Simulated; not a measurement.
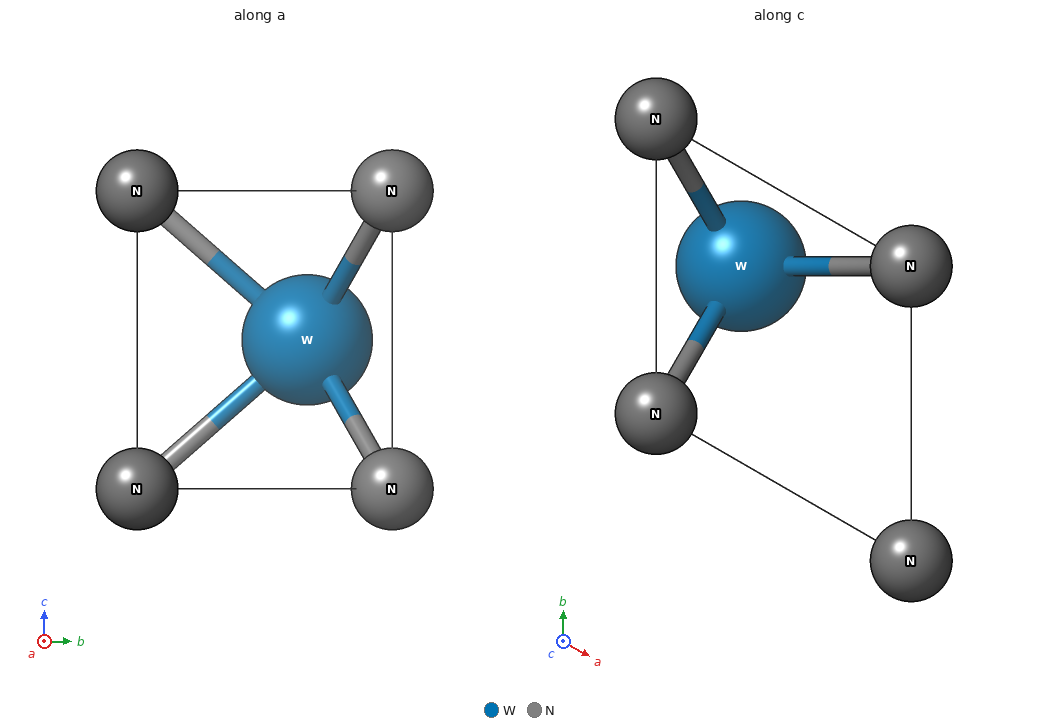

Drawn in the ball-and-stick manner and seen along the a axis and along the c axis. One simulation cell is framed, with atoms on its boundary repeated.

Input for the calculation:
```yaml
crystal:
  lattice:
    - [2.8679635971, 0.0, 0.0]
    - [-1.4339817986, 2.4837293323, 0.0]
    - [0.0, 0.0, 2.902494759]
  atoms:
    - { symbol: W, position: [0.3333333333, 0.6666666667, 0.5] }
    - { symbol: "N", position: [0.0, 0.0, 0.0] }
basis:
  ecutwfc: 420
kpoints:
  mp_grid: { grid: [18, 18, 14] }
  band_path:
    path:
      - [[0.0, 0.0, 0.0], [0.5, 0.0, 0.0], [0.33333333, 0.33333333, 0.0], [0.0, 0.0, 0.0], [0.0, 0.0, 0.5], [0.5, 0.0, 0.5], [0.33333333, 0.33333333, 0.5], [0.0, 0.0, 0.5]]
      - [[0.5, 0.0, 0.5], [0.5, 0.0, 0.0]]
      - [[0.33333333, 0.33333333, 0.5], [0.33333333, 0.33333333, 0.0]]
    npoints: 14
hamiltonian:
  xc: pbe
scf:
  occupations: { method: gaussian, width: 0.1 }
  n_extra_bands: 6
output:
  forces: true
  stress: true
  eigenvalues: true
  populations: true
  dos: { projected: true, de: 0.02, nscf_kmesh: { grid: [27, 27, 21] } }
  bader: true
  write_density: true
  write_potential: true
  elf: true
  volumetric_format: npy
```
Run as:
```sh
dft run input.yaml --threads 1 --pin off --max-ram 2560MiB --backend cpu --events-out ev --progress --plain --runs-dir out
```

Computed with DFT PBE, scalar-relativistic, plane waves, PAW. Settings: plane waves to 420 eV, k-grid 18×18×14, Gaussian smearing of 0.1 eV, no spin polarisation.

Question: Classify it as metallic or gapped, with the value.

Answer: No gap: in this calculation bands cross the Fermi level.

Question: Under what pressure is the structure?

Answer: The computed pressure is 0.0 GPa, close to zero.

The model was built from a structure as deposited in the Crystallography Open Database. Earlier steps of the study may have refined or changed the cell and positions. An electronic-structure calculation with the program was run on it.

Cost: the PBE single point behind this (2 atoms in its input) needed 51 s of wall time on one thread of Intel Xeon Platinum 8259CL (Skylake/Cascade Lake). The host was shared, and the program was a development build.
